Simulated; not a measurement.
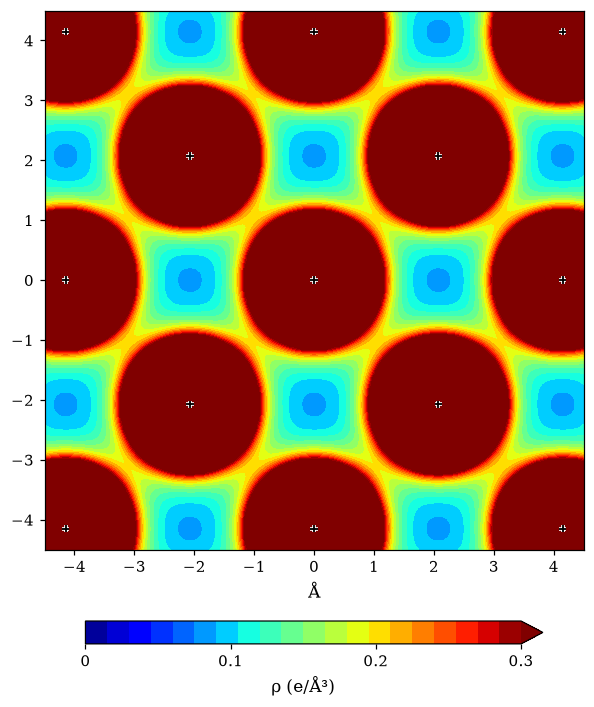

The valence charge density (pseudo) on a plane through atoms (crosses mark nuclei in the plane).

Level of theory: DFT PBE, scalar-relativistic, plane waves, PAW.

Candidates:
A. SiO2, a = 4.77 Å, b = 4.77 Å, c = 5.78 Å, α = 90.00°, β = 90.00°, γ = 120.00°. Space group P3₁21; changed on purpose from its base cell (strain -0.050 along x and y, +0.050 along z, atoms carried along); not relaxed (largest force 1.6 eV/Å); computed pressure about 10 GPa in this cell.
B. Ag, a = 4.15 Å, b = 4.15 Å, c = 4.15 Å, α = 90.00°, β = 90.00°, γ = 90.00°. Space group Fm-3m; computed without spin polarisation.
C. Al3Cu, a = 2.80 Å, b = 2.80 Å, c = 7.68 Å, α = 90.00°, β = 90.00°, γ = 90.00°. Space group P4/mmm; a structure from a database of computed crystals, not necessarily the ambient phase; computed without spin polarisation.

Which candidate gave the map?

Candidate B: Ag on the (010) plane of the conventional cell, which holds Ag. Ag–Ag (2.93 Å): ρ is about 0.2 e/Å³ halfway.

Wall times: PBE single point (9 atoms), 11 s on 2 threads; PBE cell relaxation (2 runs), 13 s to 2.3 min each on one thread. They ran on Intel Xeon Platinum 8375C (Ice Lake) or Intel Xeon at 2.5 GHz (Skylake/Cascade Lake). This isn't a like-for-like benchmark. The hosts were shared, so the times are rough. The program was a development build.
